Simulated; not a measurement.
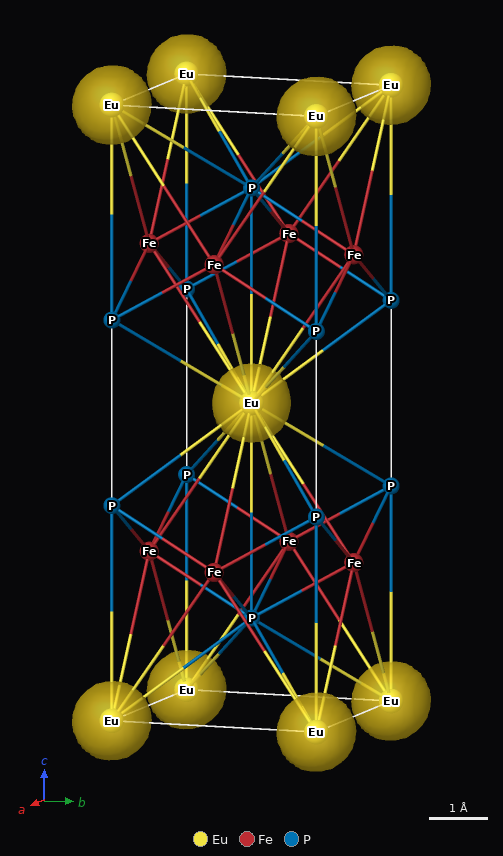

Figure. EuFe$_{2}$P$_{2}$. Isosurface of the magnetisation density (up minus down) at +1 e/Å³ (yellow), seen slightly off an axis. Sticks mark near contacts.

Space group I4/mmm; a cell that goes back to a database of computed crystals (as listed there, or changed since), not necessarily the ambient phase; no Hubbard U on the f states and no spin–orbit coupling; spin-polarised.

Theory: DFT LDA, plane waves, PAW.

The density is the valence pseudo-density of a PAW calculation; it isn't the true density close to the nuclei.

Which atoms carry the moments, and with what signs?

Answer. The largest spin moments sit on Eu: +6.6 μB (×2) in one cell of 10 atoms: parallel main moments, as the calculation's own cell holds one site of this kind. The cell of the calculation (5 atoms) carries 6.7 μB of net spin moment.

Run time: the run behind this (5 atoms in its input) took 2.6 min of wall time on one thread of Arm Neoverse V1. The host was shared, so the time is rough. The program was a development build.
